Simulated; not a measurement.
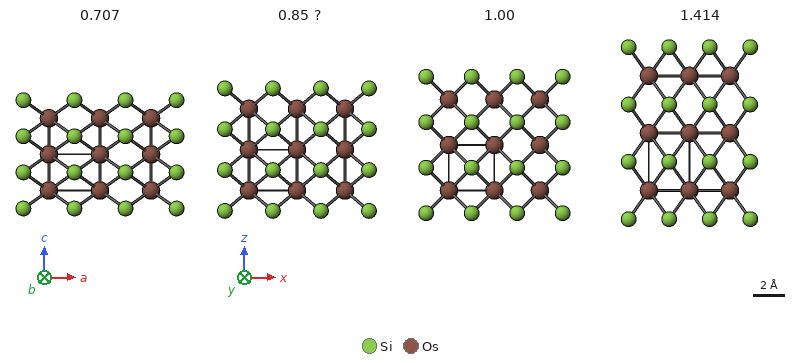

Solid SiOs (Pm-3m): the ratio of the cell's length along z to its lengths across, counted as 1 for the reference, is changed at fixed volume (a tetragonal or Bain path), with the atoms kept at their fractional coordinates. x, y and z are the Cartesian axes of the input. Style: ball-and-stick. Shown: the cell of the calculation, repeated 2 × 2 × 2 with one cell outlined, along the b axis.

The calculation used DFT r2SCAN, scalar-relativistic, plane waves, PAW. Settings: plane-wave cutoff 500 eV; k-point mesh 18 × 18 × 18; occupations gaussian; smearing width 0.15 eV; no spin polarisation. Energies (free energies at the smearing named) are counted from the cell as listed in its source, which wasn't relaxed.

```
axial ratio over its reference value  energy change (meV/atom)
                               0.707                      1131
                               0.780                       724
                               0.850                         ?
                               1.000                         0
                               1.200                       271
                               1.414                       611
```

Estimate the missing energy from the other rows, and compare with the calculation.

A straight line between the two neighbours gives 494 meV/atom. A cubic through the four nearest rows (0.707, 0.780, 1.000, 1.200) gives, with Lagrange weights, (−0.3485)(1131) + (1.1130)(724) + (0.2718)(0) + (−0.0363)(271) = 402 meV/atom. The calculation gives 342 meV/atom, so the cubic is 60 meV/atom too high and the straight line 152 meV/atom too high, as the curve bends upwards here.

The whole profile:

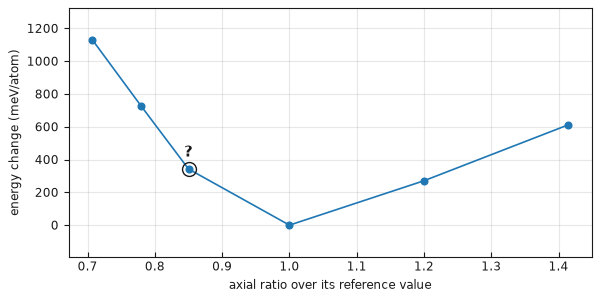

Timing: 6 of the runs behind this (r2SCAN single point; inputs of 2 atoms) took 6.2 to 19 s of wall time each (median 16 s), on one thread (processor not recorded). Launch command: `dft run input.yaml --threads 1 --pin off --max-ram 1228MiB --backend cpu --events-out ev --progress --plain --runs-dir out`. The program was a development build.
